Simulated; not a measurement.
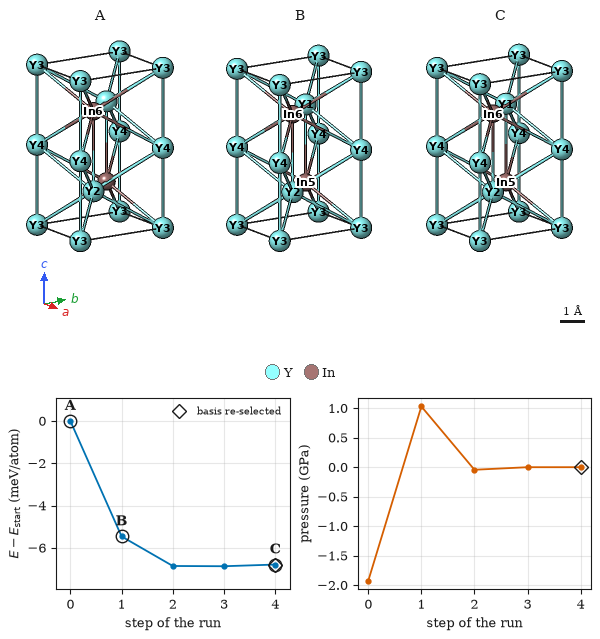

Frames of a relaxation of crystalline Y2In (set up in P6_3/mmc), marked on the history of the run. A ball-and-stick model of the cell of the calculation, seen slightly off an axis.

Level of theory: DFT PBEsol, scalar-relativistic, plane waves, PAW. (plane-wave cutoff 420 eV; k-point mesh 12 × 12 × 6; occupations gaussian; smearing width 0.1 eV; no spin polarisation; cell and atoms relaxed; force threshold 0.005 eV/Å; at most 80 steps)

What happens along the run?

Answer. The atoms keep their places relative to the cell (all moves are under 0.005 Å). Cell: a = b 5.370 → 5.327 Å (−0.8 %), c 6.790 → 6.653 Å (−2.0 %). Volume −3.6 %. Near-neighbour distances that change, for instance: Y1–In5 3.395 → 3.326 Å, Y3–Y4 3.395 → 3.326 Å, Y3–In5 3.535 → 3.497 Å, Y1–Y3 3.535 → 3.497 Å. The space group stays P6_3/mmc (No. 194). After 3 accepted moves (4 points after the start) the energy has fallen by 6.8 meV per atom. All forces vanish by symmetry, so only the cell relaxes. The pressure goes from −1.93 to 0.00 GPa. The SCF was repeated once at an unchanged geometry on a basis and grid sized afresh for the cell, which shifted the energy by 0.1 meV per atom at most. Energy changes below include the shifts from bases selected anew. From step 0 to 1: volume −5.2 %, energy −5.5 meV per atom. From step 1 to 4: volume +1.7 %, energy −1.3 meV per atom.

```tsv
step	E − E(0), meV/atom	pressure, GPa	volume, Å³/atom	note
0	0.00	-1.93	28.262	
1	-5.46	1.03	26.795	
2	-6.86	-0.04	27.274	
3	-6.87	0.00	27.252	
4	-6.79	0.00	27.252	same geometry, new basis
```

A run of the PBEsol cell relaxation behind this (6 atoms in its input) needed 3 min on one thread of Arm Neoverse V1, with a peak memory of 0.68 GiB. Command: `dft run input.yaml --threads 1 --pin off --max-ram 2560MiB --backend cpu --events-out ev --progress --plain --runs-dir out`. The host was shared with other jobs. The program was a development build.
